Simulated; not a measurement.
**Two runs on ZrSiO₄**

System: ZrSiO₄ (12 atoms in the cell).
Method of the first run: DFT PBE, scalar-relativistic, plane waves, PAW, no spin polarisation.

The structure derives from an entry of the Crystallography Open Database. Text and figures count atoms from 1; the logs count them from 0 in places.

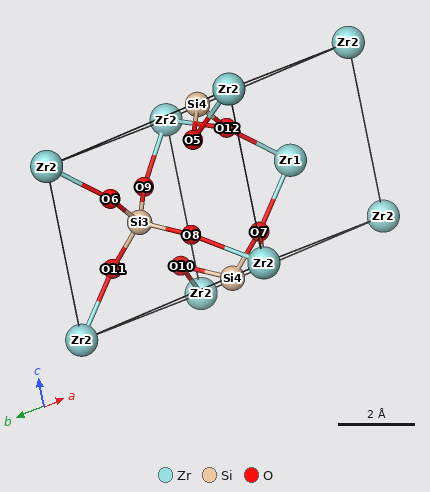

The structure as given in the input (ball-and-stick view of the cell of the calculation, seen at an oblique angle; atoms are numbered from 1 in the order of the input).

## Input, the first run
```yaml
crystal:
  lattice:
    - [-3.2250059888, 3.2250059888, 2.9375931681]
    - [3.2250059888, -3.2250059888, 2.9375931681]
    - [3.2250059888, 3.2250059888, -2.9375931681]
  atoms:
    - { symbol: Zr, position: [0.75, 0.25, 0.5] }
    - { symbol: Zr, position: [0.0, 0.0, 0.0] }
    - { symbol: Si, position: [0.25, 0.75, 0.5] }
    - { symbol: Si, position: [0.5, 0.5, 0.0] }
    - { symbol: O, position: [0.1343991657, 0.3204292502, 0.8139699156] }
    - { symbol: O, position: [0.0704292502, 0.7564593346, 0.6860300844] }
    - { symbol: O, position: [0.5064593346, 0.3204292502, 0.1860300844] }
    - { symbol: O, position: [0.0704292502, 0.3843991657, 0.3139699156] }
    - { symbol: O, position: [0.6156008343, 0.9295707498, 0.6860300844] }
    - { symbol: O, position: [0.6795707498, 0.8656008343, 0.1860300844] }
    - { symbol: O, position: [0.2435406654, 0.9295707498, 0.3139699156] }
    - { symbol: O, position: [0.6795707498, 0.4935406654, 0.8139699156] }
basis:
  ecutwfc: 420
kpoints:
  mp_grid: { grid: [6, 6, 6] }
hamiltonian:
  xc: pbe
scf:
  occupations: { method: gaussian, width: 0.02 }
output:
  forces: true
  stress: true
  eigenvalues: true
relax:
  adjacent_minimum: "off"
  f_tol: 0.01
  max_steps: 30
  cell: { stress_tol: 0.1, fix: [volume] }
```

Command:
```bash
dft run input.yaml --threads 2 --pin off --max-ram 5120MiB --backend cpu --events-out ev --progress --plain --runs-dir out
```

Hardware: 2 threads of AMD EPYC (Zen 5), 24 GiB of memory available, shared host.

## Output, shortened to warnings, some set-up lines, iterations and results (the first run)
```
Basis set: ecut = 420 eV, 2385 PW (Γ), exchange–correlation on 80×80×80 points (8 copies of the dense FFT grid, shifted against one another)
Symmetry: 16 space group operations
k-points: 30 of 216
Initial density: superposition of atomic densities (neutral atoms: chi_scale 0, normalization atom), corrected by the library's trained network
[...]
SCF iter   1: F=—  HF=-14195.609349 eV  |F-HF|=—  |Δ(HF+E_count)|=         —  Δρ=2.72e-3  dr2=2.90e-3  ethr=1.77e-3  ⟨swp⟩=6.8  Hψ=6572  notcnv=0  defer=13
SCF iter   2: F=—  HF=-14195.609893 eV  |F-HF|=—  |Δ(HF+E_count)|=   5.43e-4  Δρ=1.52e-3  dr2=8.06e-4  ethr=3.63e-6  ⟨swp⟩=2.0  Hψ=3230  notcnv=0  defer=130
SCF iter   3: F=—  HF=-14195.610873 eV  |F-HF|=—  |Δ(HF+E_count)|=   9.80e-4  Δρ=4.25e-4  dr2=8.75e-5  ethr=1.01e-6  ⟨swp⟩=2.0  Hψ=2574  notcnv=0  defer=130
SCF iter   4: F=—  HF=-14195.610941 eV  |F-HF|=—  |Δ(HF+E_count)|=   6.80e-5  Δρ=1.18e-4  dr2=1.79e-5  ethr=1.09e-7  ⟨swp⟩=2.0  Hψ=2484  notcnv=0  defer=130
SCF iter   5: F=—  HF=-14195.610942 eV  |F-HF|=—  |Δ(HF+E_count)|=   1.55e-6  Δρ=5.54e-5  dr2=4.14e-6  ethr=2.24e-8  ⟨swp⟩=2.0  Hψ=2140  notcnv=0  defer=130
[... 23 lines ...]
SCF iter   2: F=—  HF=-14195.617250 eV  |F-HF|=—  |Δ(HF+E_count)|=   1.12e-5  Δρ=1.91e-5  dr2=2.69e-8  ethr=1.41e-10  ⟨swp⟩=3.0  Hψ=3061  notcnv=0
SCF iter   3: F=—  HF=-14195.617253 eV  |F-HF|=—  |Δ(HF+E_count)|=   3.04e-6  Δρ=3.04e-6  dr2=1.53e-9  ethr=3.36e-11  ⟨swp⟩=2.0  Hψ=2267  notcnv=0
SCF iter   4: F=-14195.617253 eV  HF=-14195.617253 eV  |F-HF|=5.09e-11  |Δ(HF+E_count)|=   6.42e-8  Δρ=4.51e-7  dr2=2.59e-10  ethr=1.00e-12  ⟨swp⟩=5.1  Hψ=5448  notcnv=0
SCF 5 converged in 4 iterations: F = -14195.617253 eV  dr2 = 2.59e-10
relax step   5: F+E_penalty+E_count = -14195.61725317 eV  Δ(F+E_penalty+E_count) = -5.672e-5 eV  max|allowed force component| = 7.534e-3 eV/Å  Δτ_max = 0.0000 Å  P = +23.918 …
basis re-selected at this cell: Δ(F+E_penalty+E_count) = -5.672e-5 eV, ΔP = +0.003 GPa vs the last step (what re-selecting the basis moved, of the pressure what is left beyond the Pulay correction that the steps carried, after the strain that the cell walked since its last selection, with what the …
SCF converged after 4 iterations
Free energy (F): -14195.617253 eV
Harris-Foulkes:  -14195.617253 eV  (|F-HF|=5.09e-11)
Internal energy: -14195.617253 eV  (E = F + TS)
E sigma→0 (E₀):  -14195.617253 eV
Fermi energy:    11.589898 eV
--- Per-component energies (eV) ---
  E_band       = -192.969294
  E_kinetic    = 2203.164653
  E_local      = -4157.962889  (includes V_loc(G=0)·N_el)
  E_nonlocal   = 586.021428
  E_hartree    = 1440.154000
  E_xc         = -1039.313816
  E_vxc        = -1248.999808  (∫ρ·V_xc dr)
  E_paw        = -8202.432407  (= ΣΔE_a)
  E_vpaw       = -455.521115  (= ΣTr[D̂ρ^β])
  E_aug_tail   = 0.020278  (compensation charges beyond the density's cutoff)
  E_ewald      = -5025.268500
  E_smearing   = -0.000000  (= −TS)
  E_closure    = 0.000000  (closes the sum)
  Σ components = -14195.617253   (vs F -14195.617253, Δ=0.00e0)
--- Forces (eV/Å), atoms counted from 1 ---
  atom   1  Zr    -0.00000000     0.00000000    -0.00000000
  atom   2  Zr     0.00000000    -0.00000000     0.00000000
  atom   3  Si    -0.00000000     0.00000000    -0.00000000
  atom   4  Si     0.00000000     0.00000000     0.00000000
  atom   5  O     -0.00000000     0.00065991     0.00753351
  atom   6  O     -0.00065991     0.00000000     0.00753351
  atom   7  O      0.00000000    -0.00065991     0.00753351
  atom   8  O      0.00065991     0.00000000     0.00753351
  atom   9  O      0.00000000    -0.00065991    -0.00753351
  atom  10  O     -0.00065991     0.00000000    -0.00753351
  atom  11  O      0.00000000     0.00065991    -0.00753351
  atom  12  O      0.00065991     0.00000000    -0.00753351
  max |Σ_I F_I| component: 7.16e-18 eV/Å
--- Stress (GPa, compression-positive) ---
       23.939238       0.000000       0.000000
        0.000000      23.939238      -0.000000
        0.000000      -0.000000      23.875190
  P = ⅓ Tr σ = 23.9179 GPa (239.179 kbar)
--- Relaxed structure (4 steps of the walk, 4 accepted, 1 SCFs on fresh bases) ---
[...]
```

The second run used a changed input.

## The two runs side by side

| quantity | the first run | the second run |
| --- | --- | --- |
| outcome | converged | converged |
| free energy per atom (eV) | −1182.9681 | −1182.9708 |
| gap on the mesh (eV) | 5.15 | 5.15 |
| pressure (GPa) | 23.92 | 23.92 |
| largest force (eV/Å) | 0.008 | 0.008 |
| SCF iterations | 23 | 23 |
| irreducible k-points | 30 | 30 |
| wall time (shared host) | 8.8 s | 9.9 s |

What was changed in the input?

The change (lines with − go, lines with + come):
```diff
-  ecutwfc: 420
+  ecutwfc: "450 eV"
+accuracy: low
```

The free energy of the second run is 2.7 meV per atom lower, which measures how much it depends on this numerical setting. More plane waves can only lower the energy of a fixed Hamiltonian, so the higher cutoff gives the lower value. The number of SCF iterations is the same.

## Output, shortened to warnings, some set-up lines, iterations and results (the second run)
```
Basis set: ecut = 450 eV, 2659 PW (Γ), exchange–correlation on 80×80×80 points (8 copies of the dense FFT grid, shifted against one another)
Symmetry: 16 space group operations
k-points: 30 of 216
Initial density: superposition of atomic densities (neutral atoms: chi_scale 0, normalization atom), corrected by the library's trained network
[...]
SCF iter   1: F=—  HF=-14195.641408 eV  |F-HF|=—  |Δ(HF+E_count)|=         —  Δρ=2.79e-3  dr2=2.91e-3  ethr=1.77e-3  ⟨swp⟩=6.8  Hψ=6575  notcnv=0  defer=13
SCF iter   2: F=—  HF=-14195.641937 eV  |F-HF|=—  |Δ(HF+E_count)|=   5.29e-4  Δρ=1.55e-3  dr2=8.46e-4  ethr=3.64e-6  ⟨swp⟩=2.0  Hψ=3228  notcnv=0  defer=130
SCF iter   3: F=—  HF=-14195.642916 eV  |F-HF|=—  |Δ(HF+E_count)|=   9.79e-4  Δρ=4.49e-4  dr2=9.75e-5  ethr=1.06e-6  ⟨swp⟩=2.1  Hψ=2644  notcnv=0  defer=130
SCF iter   4: F=—  HF=-14195.642984 eV  |F-HF|=—  |Δ(HF+E_count)|=   6.78e-5  Δρ=1.17e-4  dr2=1.86e-5  ethr=1.22e-7  ⟨swp⟩=2.0  Hψ=2399  notcnv=0  defer=130
SCF iter   5: F=—  HF=-14195.642986 eV  |F-HF|=—  |Δ(HF+E_count)|=   1.77e-6  Δρ=5.67e-5  dr2=4.30e-6  ethr=2.32e-8  ⟨swp⟩=2.0  Hψ=2147  notcnv=0  defer=130
[... 23 lines ...]
SCF iter   2: F=—  HF=-14195.649357 eV  |F-HF|=—  |Δ(HF+E_count)|=   2.67e-7  Δρ=1.88e-5  dr2=1.33e-8  ethr=7.32e-11  ⟨swp⟩=3.2  Hψ=3605  notcnv=0
SCF iter   3: F=—  HF=-14195.649361 eV  |F-HF|=—  |Δ(HF+E_count)|=   3.96e-6  Δρ=5.31e-6  dr2=1.15e-9  ethr=1.66e-11  ⟨swp⟩=2.6  Hψ=2419  notcnv=0
SCF iter   4: F=-14195.649362 eV  HF=-14195.649362 eV  |F-HF|=2.91e-11  |Δ(HF+E_count)|=   3.38e-7  Δρ=2.97e-7  dr2=1.22e-10  ethr=1.00e-12  ⟨swp⟩=5.2  Hψ=5329  notcnv=0
SCF 5 converged in 4 iterations: F = -14195.649362 eV  dr2 = 1.22e-10
relax step   5: F+E_penalty+E_count = -14195.64936151 eV  Δ(F+E_penalty+E_count) = -1.907e-6 eV  max|allowed force component| = 7.731e-3 eV/Å  Δτ_max = 0.0000 Å  P = +23.917 …
basis re-selected at this cell: Δ(F+E_penalty+E_count) = -1.907e-6 eV, ΔP = +0.001 GPa vs the last step (what re-selecting the basis moved, of the pressure what is left beyond the Pulay correction that the steps carried, after the strain that the cell walked since its last selection, with what the …
SCF converged after 4 iterations
Free energy (F): -14195.649362 eV
Harris-Foulkes:  -14195.649362 eV  (|F-HF|=2.91e-11)
Internal energy: -14195.649362 eV  (E = F + TS)
E sigma→0 (E₀):  -14195.649362 eV
Fermi energy:    11.590558 eV
--- Per-component energies (eV) ---
  E_band       = -192.934448
  E_kinetic    = 2202.239158
  E_local      = -4157.752612  (includes V_loc(G=0)·N_el)
  E_nonlocal   = 586.812866
  E_hartree    = 1440.088431
  E_xc         = -1039.074803
  E_vxc        = -1248.692360  (∫ρ·V_xc dr)
  E_paw        = -8202.651965  (= ΣΔE_a)
  E_vpaw       = -455.735526  (= ΣTr[D̂ρ^β])
  E_aug_tail   = 0.016882  (compensation charges beyond the density's cutoff)
  E_ewald      = -5025.327319
  E_smearing   = -0.000000  (= −TS)
  E_closure    = -0.000000  (closes the sum)
  Σ components = -14195.649362   (vs F -14195.649362, Δ=0.00e0)
--- Forces (eV/Å), atoms counted from 1 ---
  atom   1  Zr    -0.00000000     0.00000000     0.00000000
  atom   2  Zr     0.00000000     0.00000000     0.00000000
  atom   3  Si     0.00000000    -0.00000000     0.00000000
  atom   4  Si     0.00000000     0.00000000     0.00000000
  atom   5  O      0.00000000     0.00079910     0.00773124
  atom   6  O     -0.00079910     0.00000000     0.00773124
  atom   7  O      0.00000000    -0.00079910     0.00773124
  atom   8  O      0.00079910    -0.00000000     0.00773124
  atom   9  O     -0.00000000    -0.00079910    -0.00773124
  atom  10  O     -0.00079910    -0.00000000    -0.00773124
  atom  11  O     -0.00000000     0.00079910    -0.00773124
  atom  12  O      0.00079910    -0.00000000    -0.00773124
  max |Σ_I F_I| component: 2.17e-18 eV/Å
--- Stress (GPa, compression-positive) ---
       23.933150      -0.000000       0.000000
       -0.000000      23.933150      -0.000000
        0.000000      -0.000000      23.886039
  P = ⅓ Tr σ = 23.9174 GPa (239.174 kbar)
--- Relaxed structure (4 steps of the walk, 4 accepted, 1 SCFs on fresh bases) ---
[...]
```

For the first run: The cell is under a pressure of 24 GPa at this level, so it is not at its volume of zero pressure. For the second run: These settings are looser than, or depart from, a standard set-up, so the numbers are not reference values for this system. The input asks for low accuracy.
